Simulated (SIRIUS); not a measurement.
**A series of single points on LiH**

System: LiH (Fm-3m, 2 atoms in the cell).
Method: Kohn-Sham DFT of a periodic cell, PBEsol, dojo-sr-pbesol-0.4.1-standard, no spin polarisation (SIRIUS 7.10.0).

The 7 runs differ only in the geometry, by an even scaling of the cell at fixed fractional positions. The structure derives from an entry of the Crystallography Open Database.

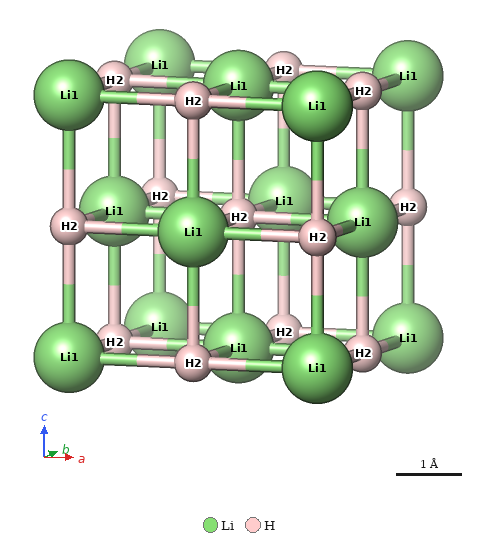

Figure 1. The structure of run 4 (ball-and-stick view of the cell 4 times as large as that of the calculation, set on its symmetry axes, seen slightly off an axis; atoms are numbered from 1 in the order of the input). An atom can appear more than once, as a periodic image.

**Input of run 4**
```
{
  "control": {
    "processing_unit": "cpu",
    "verbosity": 2,
    "num_bands_to_print": 8,
    "print_forces": true,
    "print_stress": true
  },
  "parameters": {
    "electronic_structure_method": "pseudopotential",
    "xc_functionals": ["XC_GGA_X_PBE_SOL", "XC_GGA_C_PBE_SOL"],
    "gk_cutoff": 8.7,
    "pw_cutoff": 17.4,
    "ngridk": [11, 11, 11],
    "shiftk": [0, 0, 0],
    "smearing": "fermi_dirac",
    "smearing_width": 0.0018374661,
    "num_bands": 8,
    "num_mag_dims": 0,
    "num_dft_iter": 100,
    "energy_tol": 1e-08,
    "density_tol": 1e-06
  },
  "iterative_solver": {
    "type": "davidson",
    "min_tolerance": 1e-09,
    "tolerance_scale": [0.1, 0.25]
  },
  "mixer": {
    "type": "anderson",
    "beta": 0.7,
    "max_history": 8
  },
  "settings": {
    "tol_ne": 1e-10,
    "pseudo_grid_cutoff": 6.5
  },
  "unit_cell": {
    "lattice_vectors": [
      [0.0, 0.707106781187, 0.707106781187],
      [0.707106781187, 0.0, 0.707106781187],
      [0.707106781187, 0.707106781187, 0.0]
    ],
    "lattice_vectors_scale": 5.4431661338,
    "atom_coordinate_units": "lattice",
    "atom_types": ["Li", "H"],
    "atom_files": {
      "Li": "Li.json",
      "H": "H.json"
    },
    "atoms": {
      "Li": [
        [0.0, 0.0, 0.0]
      ],
      "H": [
        [0.5, 0.5, 0.5]
      ]
    }
  }
}
```

Command:
```bash
upf_to_json Li.upf
upf_to_json H.upf
OMP_NUM_THREADS=1 sirius.scf --input=sirius.json --output=out.json --task=0
```

Lattice vectors (Å) and fractional positions of run 4:
```
   0.000000    2.036750    2.036750
   2.036750    0.000000    2.036750
   2.036750    2.036750    0.000000
Li  0.000000  0.000000  0.000000
H   0.500000  0.500000  0.500000
```

Run 2 has the same physical settings and fractional positions; its lattice vectors (Å) are:
```
   0.000000    2.009223    2.009223
   2.009223    0.000000    2.009223
   2.009223    2.009223    0.000000
```

**Results, with one run withheld**

```tsv
run	volume per atom (Å³)	free energy per atom, from the lowest run given (meV)	pressure (GPa)	gap on the mesh (eV)
1	7.942	0.00	−0.31	2.94
2	8.111	?	?	?
3	8.280	2.13	−1.71	2.97
4	8.449	4.24	−2.33	2.98
5	8.618	6.96	−2.88	2.99
6	8.787	10.25	−3.39	3.00
7	8.956	14.05	−3.86	3.01
```

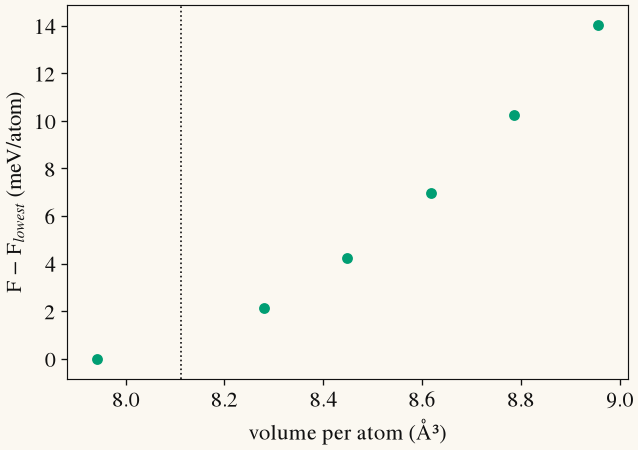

Figure 2. Free energy per atom of the runs given; the dotted line marks run 2.

Estimate the energy of run 2 from the others.

A cubic polynomial in V^(−2/3) (the Birch–Murnaghan form), fitted to the 6 runs given, misses them by under 0.01 meV per atom. With x = V^(−2/3) − 0.24020 Å⁻², it reads F = 4.9141 − 812.61 x + 33828 x² − 50544 x³ (meV per atom). At run 2 it gives 0.70 meV per atom, and the run itself gives 0.69. The slope of the fit gives a pressure −dF/dV of −1.02 GPa there, and the run prints −1.05 GPa. The fit has no minimum inside this range. The gap on the mesh goes, without turning, from 2.94 eV in run 1 to 3.01 eV in run 7; run 2 has 2.96 eV. These are gaps of this functional on this mesh, which can miss the band edges; they aren't the measured gap.

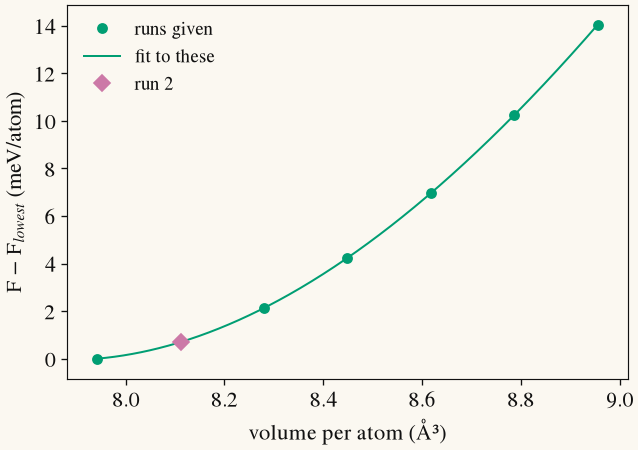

Figure 3. The fit and the withheld run.

**Some lines of the output (run 2)**
```
[...]
[find] Total energy                   :      -7.76074232 (Ha),     -15.52148463 (Ry)
[find] Free energy (E-TS)             :      -7.76074232 (Ha),     -15.52148463 (Ry)
[find] band gap (eV)                  :       2.95566111
[find] Efermi                         :       0.07326897
[find] Total energy                   :      -7.76074232 (Ha),     -15.52148464 (Ry)
[find] Free energy (E-TS)             :      -7.76074232 (Ha),     -15.52148464 (Ry)
[find] band gap (eV)                  :       2.95587480
[find] Efermi                         :       0.07326882
[find] band gap (eV)                  :       2.95582514
[find] Efermi                         :       0.07326850
[find] band gap (eV)                  :       2.95583414
[find] Efermi                         :       0.07326860
[find] band gap (eV)                  :       2.95583189
[find] Efermi                         :       0.07326858
```

Run times: 7 timed runs behind this (PBEsol single point; inputs of 2 atoms) took 6.5 to 9.4 s of wall time each (median 8.9 s), on one thread of Arm Neoverse V2. The hosts were shared with other jobs, which can slow a run.
